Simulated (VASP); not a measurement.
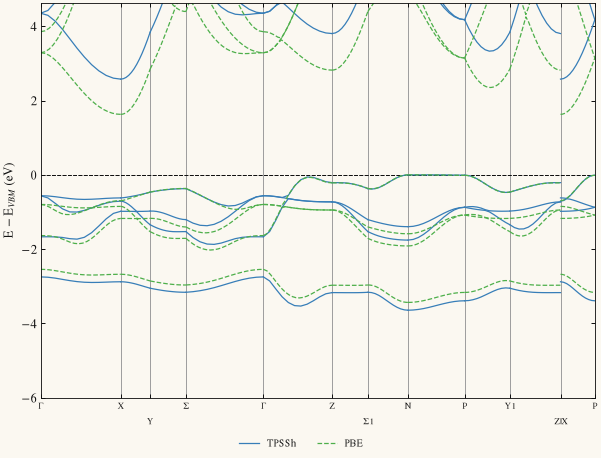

Band structures of BaC₂, space group I4/mmm (No. 139), 3 atoms in the primitive cell (a = 4.407 Å, c = 7.269 Å (tetragonal axes)), by two methods on the same cell. Each is counted from its own valence-band top.

> How do the methods compare?

TPSSh gives a gap of 2.58 eV along the path and PBE gives a gap of 1.63 eV along the path.

Settings. TPSSh: VASP PAW PBE potentials, release 64 (Ba_sv, C), no spin polarisation, no spin-orbit coupling, 5×5×5 k mesh, 520 eV cutoff, Fermi-Dirac smearing of 0.05 eV (VASP 6.6.1). PBE: VASP PAW PBE potentials, release 64 (Ba_sv, C), no spin polarisation, no spin-orbit coupling, 9×9×9 k mesh, 520 eV cutoff, Fermi-Dirac smearing of 0.05 eV (VASP 6.6.1).

In reduced coordinates of the cell that was run, X is (0, 0, 0.5), Y is (−0.184, 0.184, 0.5), Σ is (−0.342, 0.342, 0.342), Z is (0.5, 0.5, −0.5), Σ1 is (0.342, 0.658, −0.342), N is (0, 0.5, 0), P is (0.25, 0.25, 0.25) and Y1 is (0.5, 0.5, −0.184). Spin-orbit coupling is left out, which matters for Ba. The cell comes from a database of computed structures, and whether it is the stable form of this composition wasn't checked. TPSSh: the PAW data sets were made with another functional. TPSSh: the k mesh is thin for exact exchange. LDA, GGA and most meta-GGA functionals understate gaps.

Wall times with 3 atoms in the input: PBE band structure, 95 s; TPSSh band structure, 45 min. They ran on one MPI rank of Intel Xeon 6975P-C (Granite Rapids). Launch command: `mpirun -np 1 vasp_std > vasp.out`. Each time covers all that its run computed. The hosts were shared, so the times are rough.
